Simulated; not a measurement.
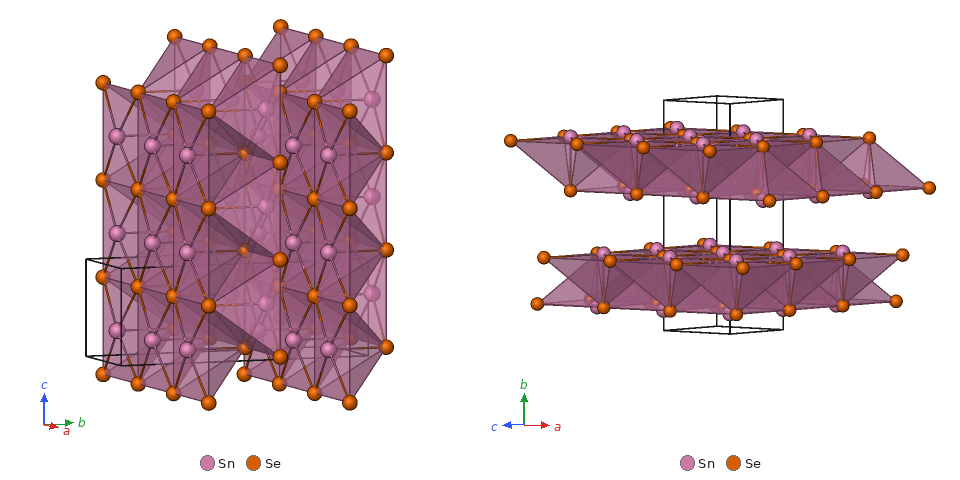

Polyhedra are drawn about Sn (bonds: Se–Sn below 3.4 Å); other atoms are plain spheres. Two views of the same piece.

The compound is SnSe (space group Cmcm, No. 63), taken as the end point of a relaxation in a fixed cell with DFT PBE+D3(BJ), scalar-relativistic, plane waves, PAW.

Sharing among the drawn polyhedra:

```tsv
site	polyhedron	corner-sharing neighbours	edge-sharing	face-sharing	bond (Å)
Sn	SnSe5 square pyramid	4	8	0	2.72–3.06
```

They form layers of corner- and edge-sharing square pyramids parallel to (010).

Cost: the PBE+D3(BJ) relaxation behind this (4 atoms in its input) took 88 s on one thread (processor not recorded). The program was a development build.
